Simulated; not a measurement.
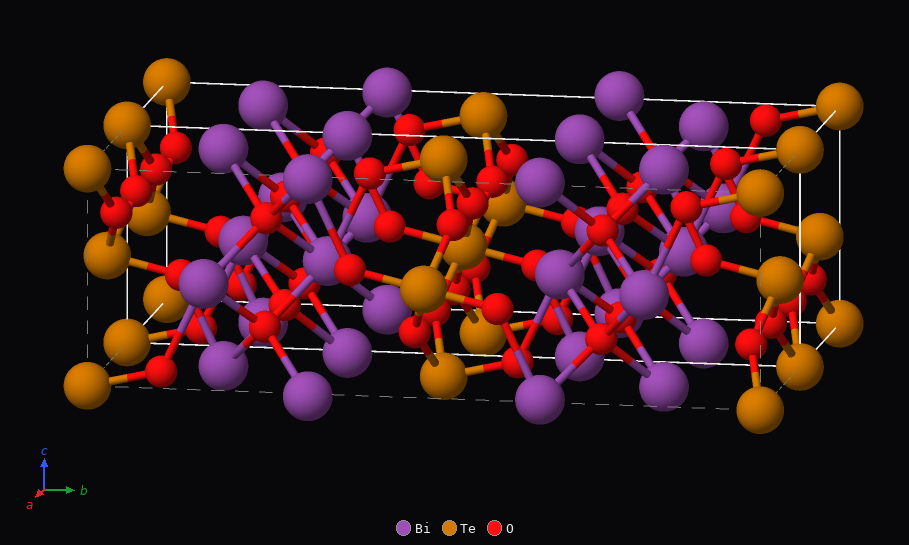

The image is a ball-and-stick drawing of a crystal, viewed slightly off an axis. Solid lines give the conventional unit cell, repeated here 2×1×1 times.

Edges and angles: a = 5.37 Å, b = 16.61 Å, c = 5.38 Å, α = 90.00°, β = 90.00°, γ = 90.00°.

Bonds shown: Bi–O up to 2.78 Å, O–Te up to 2.37 Å (cut-off distances).

The composition is Bi2TeO6.

Identify the Bravais lattice.

Base-centred orthorhombic.

Give the coordination environment of Te.

Six O in an octahedral arrangement at about 1.9 to 2.0 Å.

Which atoms are bonded to Bi?

Each Bi has five O at about 2.3 to 2.4 Å.

How far does the bonding extend?

The bonds build a three-dimensional framework.

The starting point was a structure listed in the Materials Project. Earlier steps of the study may have refined or changed the cell and positions. It was run through an electronic-structure code as a DFT input.

Run time: the run behind this (18 atoms in its input) needed 2 min of wall time on one thread of Arm Neoverse V2. The host was shared, and the program was a development build.
